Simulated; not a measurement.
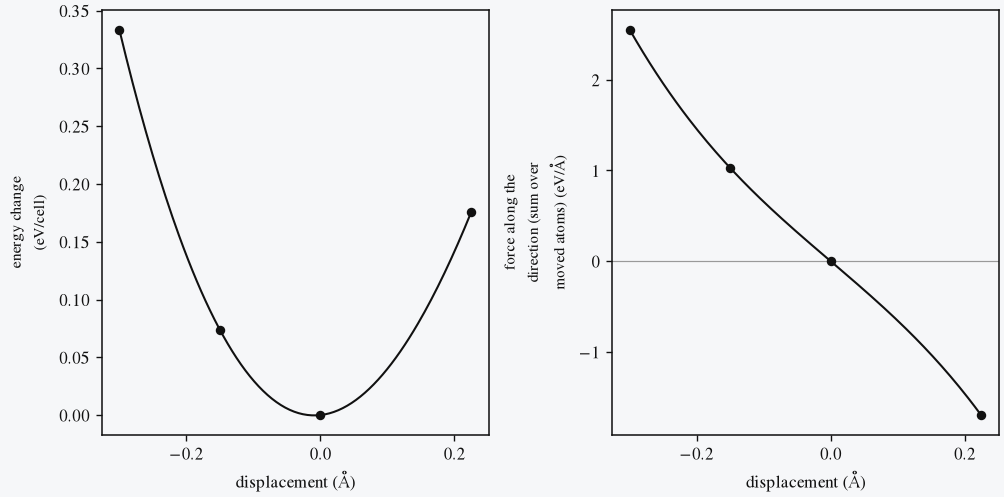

**Figure.** Energy change and force along the direction (sum over moved atoms) against displacement for Ca₃P₂, space group Pm-3m (No. 221).

The energy rises on both sides of the starting structure, which is therefore the lowest of these points. The energy change is 0.3336 eV/cell at displacement −0.300 Å and 0.1753 eV/cell at 0.225 Å; the lowest computed point is at displacement 0.000 Å (0.0000 eV/cell). The force along the direction (sum over moved atoms) falls from 2.55 eV/Å at displacement −0.300 Å to −1.70 eV/Å at 0.225 Å, and changes sign near 0.00 Å.

Method: all atoms of one element of a crystal moved along a line, all else fixed, by plane-wave density functional theory with PAW datasets, free energies less that of the undisturbed cell; scalar-relativistic. Level: PBEsol, no spin polarisation.

wave cutoff 420 eV; k mesh 6×6×6; occupations Gaussian; smearing width 0.03 eV; k shift (0, 0, 0) (mesh steps); start as given; moved element Ca; direction (0, 1, 0) (Cartesian unit vector).

Starting cell:
```yaml
crystal:
  lattice:
    - [5.31000, 0.00000, 0.00000]
    - [0.00000, 5.31000, 0.00000]
    - [0.00000, 0.00000, 5.31000]
  atoms:
    - { symbol: Ca, position: [0.00000, 0.50000, 0.50000] }
    - { symbol: Ca, position: [0.50000, 0.00000, 0.50000] }
    - { symbol: Ca, position: [0.50000, 0.50000, 0.00000] }
    - { symbol: P, position: [0.00000, 0.00000, 0.00000] }
    - { symbol: P, position: [0.50000, 0.50000, 0.50000] }
```

Caveats: reference crystal is not relaxed.

Timing: 4 of the runs behind this (PBEsol single point; inputs of 5 atoms) took 5.5 to 17 s of wall time each, on one thread (processor not recorded). Launch command: `dft run input.yaml --threads 1 --pin off --max-ram 1228MiB --backend cpu --events-out ev --progress --plain --runs-dir out`. The program was a development build.
